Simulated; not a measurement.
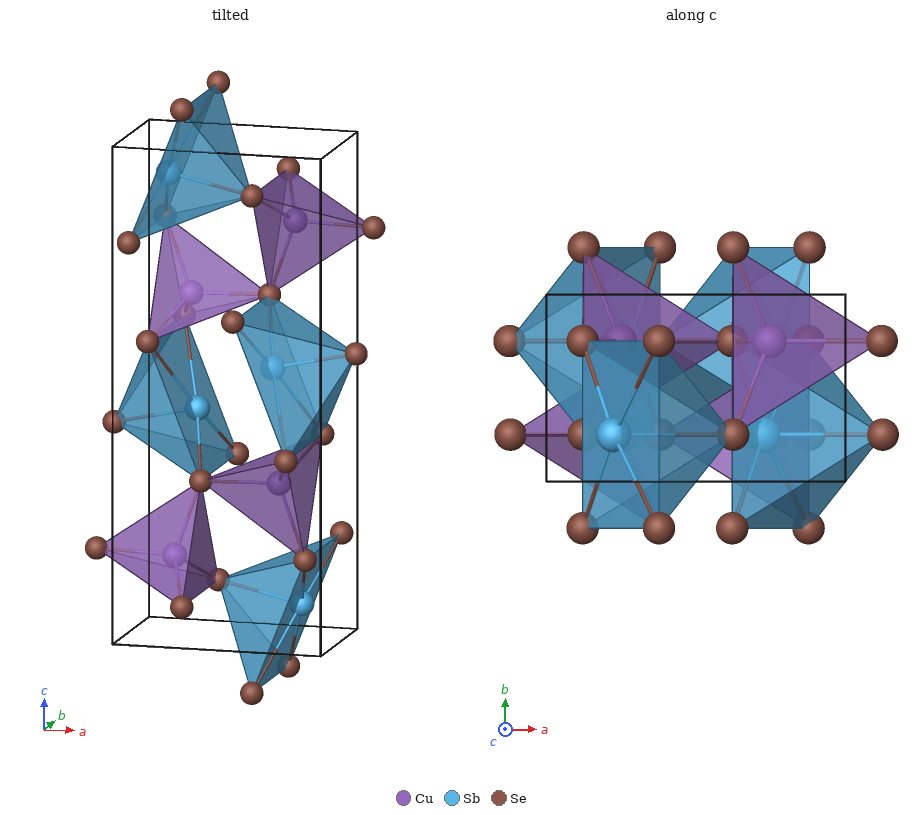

Shown here is a polyhedral view of the crystal, taken slightly off an axis and along the c axis. Atoms at the boundary of the conventional unit cell (the box) are drawn once for each face, edge or corner they touch. Some atoms of the next cells are drawn as well.

CuSbSe₂, space group Pnma (No. 62), a = 6.347 Å, b = 3.972 Å, c = 14.912 Å, α = 90.00°, β = 90.00°, γ = 90.00°. The cell started as a structure listed in the Materials Project. Earlier steps of the study may have refined or changed the cell and positions. The program was used for an electronic-structure calculation on it.

This one geometry was computed with an electronic-structure code (DFT, plane waves, PAW) at five levels of theory: PBE, PBE with spin-orbit coupling, HSE06, PBE0 and r2SCAN.

> Which level gives the highest pressure at this volume, and what does that say about its equilibrium volume?

Highest: PBE (2.7 GPa) and PBE with spin-orbit coupling (2.8 GPa), which points to the largest equilibrium volume. Lowest, with the smallest volume: HSE06 (0.9 GPa), PBE0 (0.8 GPa) and r2SCAN (1.0 GPa). Levels within 0.5 GPa of each other can't be told apart.

> How does the band gap change with the level of theory?

PBE with spin-orbit coupling: a gap of 0.48 eV, indirect; PBE: a gap of 0.52 eV, indirect; r2SCAN: a gap of 0.72 eV, indirect; HSE06: a gap of 1.20 eV, indirect; PBE0: a gap of 1.83 eV, indirect.

> Collect the results in a table.

| level | cutoff (eV) | k-mesh of the run's cell | gap (eV) | pressure (GPa) |
| --- | --- | --- | --- | --- |
| PBE | 420 | 4×6×2 | 0.52 | 2.7 |
| PBE with spin-orbit coupling | 420 | 4×6×2 | 0.48 | 2.8 |
| HSE06 | 420 | 2×4×2 | 1.20 | 0.9 |
| PBE0 | 420 | 2×4×2 | 1.83 | 0.8 |
| r2SCAN | 500 | 4×6×2 | 0.72 | 1.0 |

Gaps are taken on the k-mesh, the band path or extra points of each run.

Time and hardware: 5 timed runs behind this (inputs of 16 atoms) took 12 s to 6.3 min of wall time each (median 26 s), on one NVIDIA H100 GPU, with 2 threads of AMD EPYC 7R13 (Zen 3). Of these: r2SCAN single point, 12 s; PBE band structure, 15 s; HSE06 single point, 3.8 min; PBE0 single point, 6.3 min. This isn't a like-for-like benchmark. The hosts were shared with other jobs. The program was a development build.
